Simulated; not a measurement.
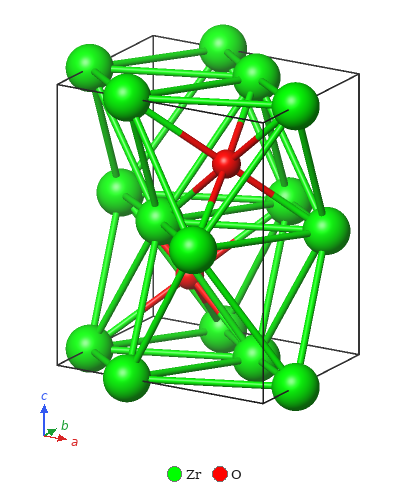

This ball-and-stick model is shown slightly off an axis. The lines enclose the conventional unit cell; boundary atoms appear with their images. Cell: a = 5.65 Å, b = 5.65 Å, c = 5.22 Å, α = 90.00°, β = 90.00°, γ = 120.00°.

The structure was taken from a structure as deposited in the Crystallography Open Database. Earlier steps of the study may have refined or changed the cell and positions. An electronic-structure calculation with the program was run on it.

Q: In words:

A: The compound is Zr3O. The structure has P6_322 (No. 182) symmetry and a primitive hexagonal lattice. One cell contains 6 Zr, 2 O, 8 atoms in all. Counting atoms within bonding range gives coordination numbers of Zr 14 and O 6.

Run with DFT r2SCAN, scalar-relativistic, plane waves, PAW and these settings: E_cut = 500 eV, 12×12×8 k-mesh, Gaussian smearing of 0.1 eV, no spin polarisation.

Q: Does it come out as a metal, or with a gap?

A: No gap: in this calculation bands cross the Fermi level.

Q: Give the Bader charge of each element.

A: Zr +0.50 e; O -1.50 e.

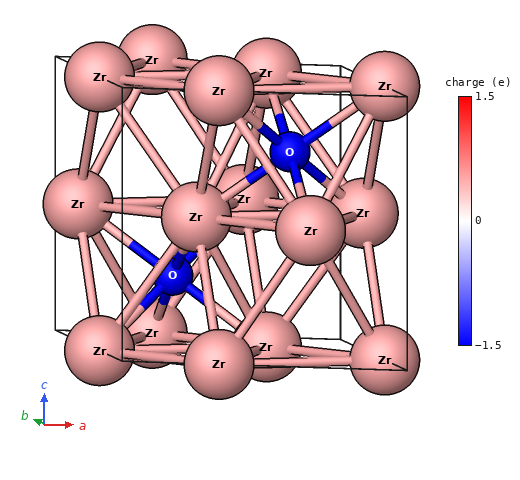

The atoms coloured by those charges. The run's cell of 8 atoms is drawn.

Q: Has the structure come to rest?

A: No. The largest force is 0.05 eV/Å, on Zr. The pressure is -0.6 GPa, so the cell would contract.

Run time: the r2SCAN single point behind this (8 atoms in its input) took 8.5 min of wall time on one thread of Arm Neoverse V2, with a peak memory of 1.6 GiB. Command: `dft run input.yaml --threads 1 --pin off --max-ram 2560MiB --backend cpu --events-out ev --progress --plain --runs-dir out`. The host was shared with other jobs. The program was a development build.
